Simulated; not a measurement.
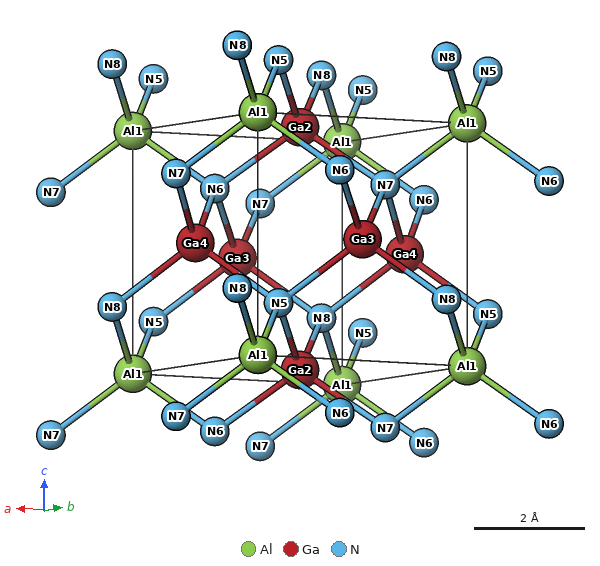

Reference structure: a crystal of AlGa3N4 (set up in P-43m). Style: ball-and-stick. Shown: the cell of the calculation, from a free direction.

Level of theory: DFT PBEsol, scalar-relativistic, plane waves, PAW. Set-up: plane-wave cutoff 420 eV; k-point mesh 6 × 6 × 6; occupations gaussian; smearing width 0.02 eV; no spin polarisation.

The variant: The crystal is put under a hydrostatic pressure of 12 GPa. Cell and atoms are relaxed at that pressure.

> Predict the response.

Energy change: +21.6 meV per atom. Pressure: 0.0 GPa before, 12.0 GPa after. Cell: a = b = c 4.468 → 4.385 Å (−1.8 %). Volume −5.4 %. The atoms keep their places relative to the cell (all moves are under 0.005 Å). Near-neighbour distances before and after: Ga–N 1.948 → 1.912 Å, Al–N 1.896 → 1.860 Å. The space group stays P-43m (No. 215).

Drawn alike, the variant:

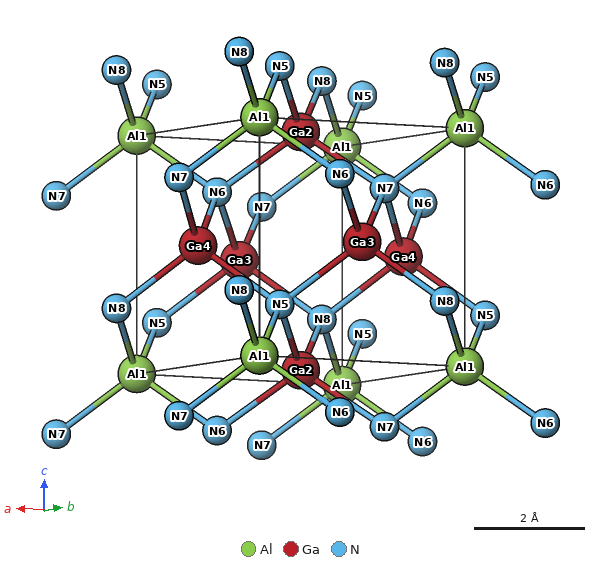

Timing: of two of the runs behind this (inputs of 8 atoms), the shorter took 12 s of wall time and the longer 13 s, on 2 threads of Arm Neoverse V2. Of these: PBEsol cell relaxation, 13 s. The hosts were shared, so the times are rough. The program was a development build.
